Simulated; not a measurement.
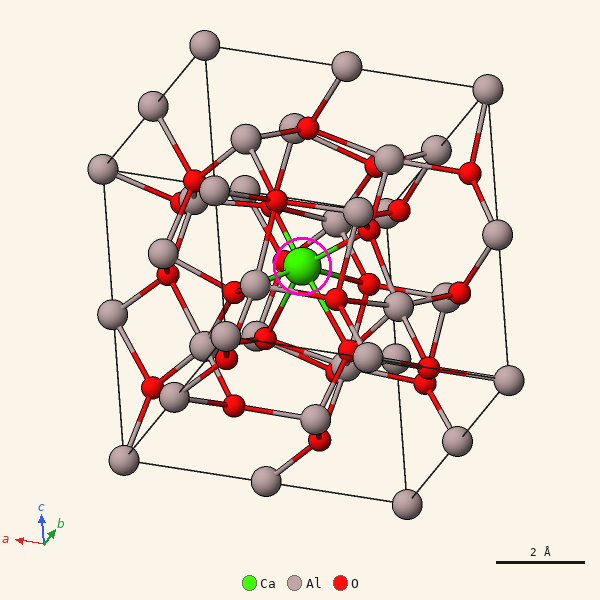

Ball-and-stick drawing of the structure, looking from a general direction. One supercell is outlined, and atoms on its boundary appear in each equivalent place. The host is Al$_{2}$O$_{3}$, in a cell of 40 sites, and the cell carries a charge of -1. A ring marks the defect's site.

**What imperfection does the supercell contain?**

Calcium on an aluminium site (a substitutional impurity). It is bonded to six O at about 2.1 to 2.3 Å.

The atoms were relaxed in the host's cell with DFT PBE, scalar-relativistic, plane waves, PAW.

The PBE relaxation behind this (40 atoms in its input) took 14 s of wall time on 8 threads of Arm Neoverse V1, with a peak memory of 0.8 GiB. The machine was shared, and the program was a development build.
